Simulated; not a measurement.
The structure in question:

Space group Fm-3m (No. 225). a = 3.979 Å, b = 3.979 Å, c = 3.979 Å, α = 90.00°, β = 90.00°, γ = 90.00°
| atom | site | symmetry | x | y | z |
| --- | --- | --- | --- | --- | --- |
| Li | 4a | m-3m | 0.0000 | 0.0000 | 0.0000 |
| H | 4b | m-3m | 0.5000 | 0.0000 | 0.0000 |

Q: Say what kind of structure these coordinates give.

A: Formula: LiH. The space group is Fm-3m (No. 225); the lattice is face-centred cubic. It belongs to the family called rock salt (NaCl type). There are 8 atoms in the cell: 4 Li, 4 H. About every Li there are six H in an octahedral arrangement at 1.99 Å. H is coordinated by six Li in an octahedral arrangement at 1.99 Å. The bonds build a three-dimensional framework.

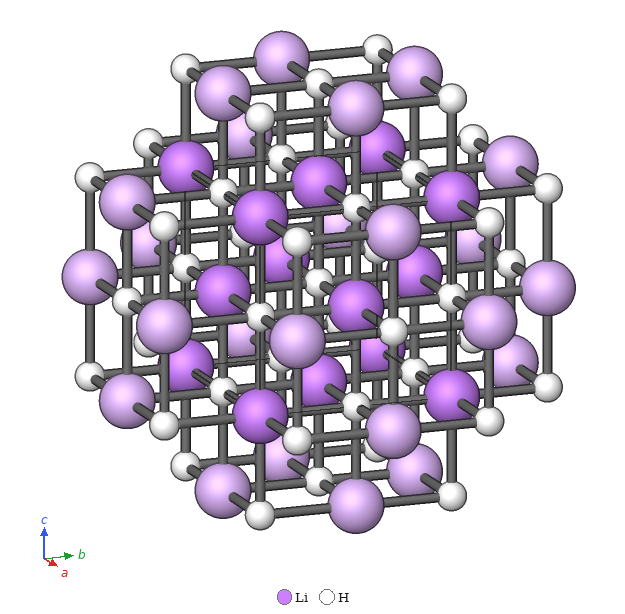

The figure gives a ball-and-stick picture of the atoms, viewed slightly off an axis. The conventional unit cell is outlined; an atom on or near a face, edge or corner is repeated at each equivalent position. Bonded atoms from the next cells complete the picture, in fainter colours.

Provenance: a structure as deposited in the Crystallography Open Database. Earlier steps of the study, as a rule a relaxation of our own, may have changed the cell and positions, so they can lie some per cent off the listed ones. It was run through an electronic-structure code as a DFT input.

Time and hardware: the PBEsol single point behind this (16 atoms in its input) took 3.8 s (wall time) on 2 threads of Intel Xeon at 2.6 GHz (Ice Lake), with a peak memory of 0.48 GiB. Command: `dft run input.yaml --threads 2 --pin off --max-ram 5120MiB --backend cpu --events-out ev --progress --plain --runs-dir out`. The host was shared, and the program was a development build.
